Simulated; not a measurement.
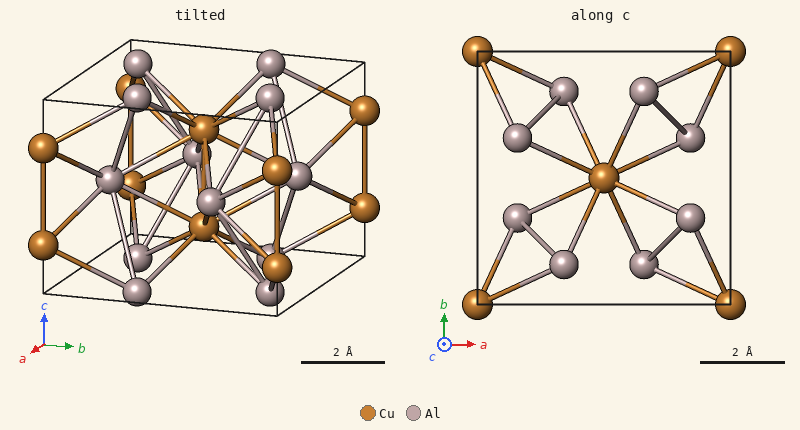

Al2Cu, space group I4/mcm (No. 140), a = 6.067 Å, b = 6.067 Å, c = 4.877 Å, α = 90.00°, β = 90.00°, γ = 90.00°. An orthographic ball-and-stick view of the structure, slightly off an axis and along the c axis. Lines trace the edges of the conventional unit cell. This one geometry was run with six functionals. The cell is a structure as deposited in the Crystallography Open Database.

Alike in all runs: unnamed code; potentials built-in PAW; cutoff 420 eV; k mesh 7 × 7 × 7 on the run's cell of 6 atoms; occupations fermi-dirac, width 0.05 eV; no spin polarisation; no spin-orbit coupling. All runs are metallic.

```tsv
level	pressure (GPa)
PBEsol	-3.5
revPBE	1.5
LDA	-6.4
RPBE	2.1
BLYP	?
PBE	-0.3
```

Question: Fill in the row of BLYP.

Answer: Pressure 3.9 GPa. That is the highest pressure of all.

Question: Order the levels by the equilibrium volume that these pressures point to, smallest first.

Answer: LDA (-6.4 GPa), PBEsol (-3.5 GPa), PBE (-0.3 GPa), revPBE (1.5 GPa), RPBE (2.1 GPa), BLYP (3.9 GPa). A higher pressure at one volume points to a larger equilibrium volume, as long as the bulk moduli are alike; rows a few tenths of a GPa apart can't be told apart.

Wall-clock times with 6 atoms in the input: RPBE band structure, 11 s; PBEsol band structure, 11 s; PBE band structure, 11 s; revPBE band structure, 15 s; LDA band structure, 15 s. They ran on 2 threads of Arm Neoverse V1. This isn't a like-for-like benchmark. The hosts were shared with other jobs. The program was a development build.
